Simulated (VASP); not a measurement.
WO₃: space group P6/mmm (No. 191), a = 7.298 Å, b = 7.298 Å, c = 3.899 Å, α = 90.00°, β = 90.00°, γ = 120.00°. Source: an entry of the Crystallography Open Database, as set up for an electronic-structure calculation. Forms under 0.4 % of the area are left out.

### What shape follows from the Bravais–Friedel–Donnay–Harker rule?

The forms computed, by share of the surface:

```json
{"form": "{100}", "faces": "6", "d (Å)": "6.320", "share of area (%)": "76.4"}
{"form": "{001}", "faces": "2", "d (Å)": "3.899", "share of area (%)": "23.6"}
```

Widths along a, b and c stand as 1.00 : 1.00 : 1.40.

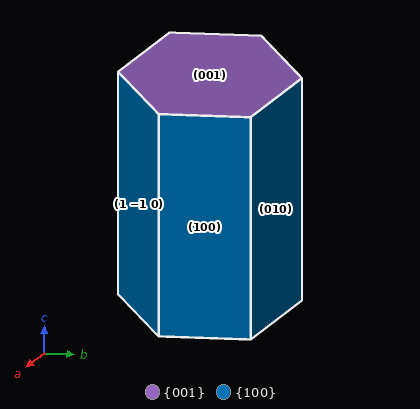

The computed shape, faces indexed. The rule is geometric and ignores bonding and growth conditions.

Cost: the PBE single point behind this (12 atoms in its input) took 3.6 min (wall time) on one MPI rank of Intel Xeon Platinum 8259CL (Skylake/Cascade Lake). The host was shared with other jobs, which can slow a run.
